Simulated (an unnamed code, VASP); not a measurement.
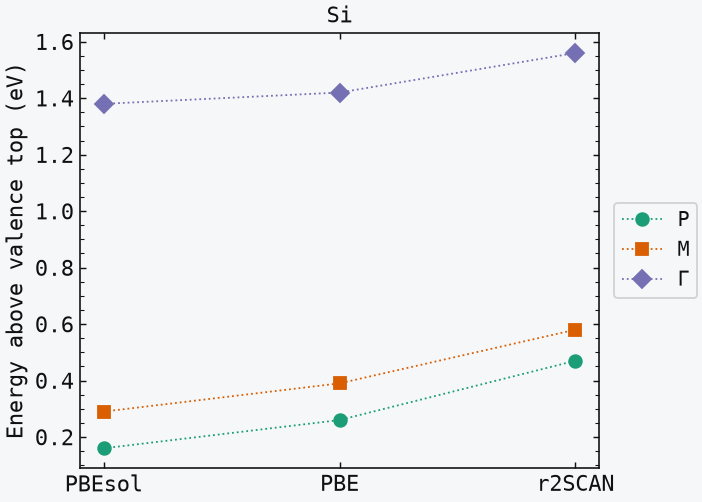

Lowest conduction level at each named k point, counted from the valence-band top at M, by several methods on one cell of Si, space group I4/mmm, 4 atoms in the primitive cell; a = 6.651 Å, c = 3.845 Å (tetragonal axes). All runs are without spin-orbit coupling and carry no moments. In reduced coordinates of the cell that was run, P is (0.25, 0.25, 0.25) and M is (−0.5, 0.5, 0.5). In some of the methods the smallest gap lies off these points.

| method | program | P (eV) | M (eV) | Γ (eV) |
| --- | --- | --- | --- | --- |
| PBEsol | unnamed-code LAPW | 0.16 | 0.29 | 1.38 |
| PBE | unnamed-code LAPW | 0.26 | 0.39 | 1.42 |
| r2SCAN | unnamed-code LAPW | 0.47 | 0.58 | 1.56 |

**What does HSE06 give? It was run as: HSE06 with D3(BJ) dispersion, VASP PAW PBE potentials, release 64 (Si), 4×4×4 k mesh, 520 eV cutoff, Gaussian smearing of 0.05 eV (VASP 6.6.1).**

Exact exchange opens the gap over the semilocal values shown, the highest of which is 0.47 eV (r2SCAN) at P. HSE06 gives 0.84 eV at P, 0.98 eV at M and 2.10 eV at Γ, which is +0.58 eV from PBE at P.

**How do the methods rank at P?**

From low to high: PBEsol 0.16, PBE 0.26, r2SCAN 0.47, HSE06 0.84 eV.

**Do the methods agree on which of these conduction levels is lowest?**

Yes: all put it at P.

Settings. PBEsol: all-electron LAPW, 8×8×8 k mesh, Fermi-Dirac smearing of 0.05 eV (unnamed code). PBE: all-electron LAPW, 8×8×8 k mesh, Fermi-Dirac smearing of 0.05 eV (unnamed code). r2SCAN: all-electron LAPW, 8×8×8 k mesh, Fermi-Dirac smearing of 0.05 eV (unnamed code).

These are four of the 6 methods that were run on this cell. The runs come from different programs and meshes, which adds differences of its own. This isn't the form of Si at room conditions, which is diamond. LDA, GGA and most meta-GGA functionals understate gaps. HSE06: the k mesh is coarse, so the values aren't converged, least of all with exact exchange. HSE06: the PAW data sets were made with another functional. Over all k points computed the smallest gap is 0.40 eV in r2SCAN.

Wall times: PBEsol band structure in the unnamed code, 13 s on 2 threads; r2SCAN band structure in the unnamed code, 14 s on 2 threads; PBE single point in the unnamed code, 15 s on 2 threads. They ran on various Arm Neoverse and Intel Xeon processors. Each time covers all that its run computed. The hosts were shared, and the unnamed code was a development build.
